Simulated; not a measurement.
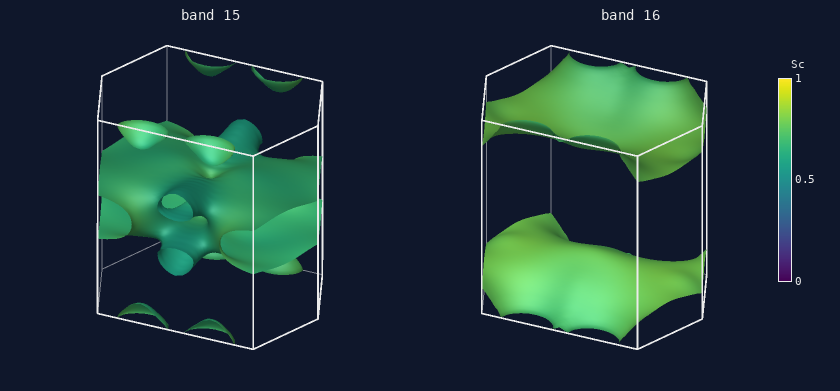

Fermi surface of ScSi (space group Cmcm, No. 63), coloured by the weight of the states on Sc (Voronoi cells).

Method: DFT PBE, scalar-relativistic, plane waves, PAW; levels and slopes on a dense k mesh at the converged density. No spin polarisation. The levels come from a k mesh of 18×18×18 points. Cell and positions as given, without relaxation. The cell comes from a database of computed structures, not from a measurement.

> How much Sc character do the sheets have, and what else?

Band 15: Sc (67 %) and Si (33 %). Band 16: Sc (77 %) and Si (23 %).

The run behind this (4 atoms in its input) needed 69 s (wall time) on one thread of Arm Neoverse V2, with a peak memory of 0.87 GiB. The host was shared, and the program was a development build.
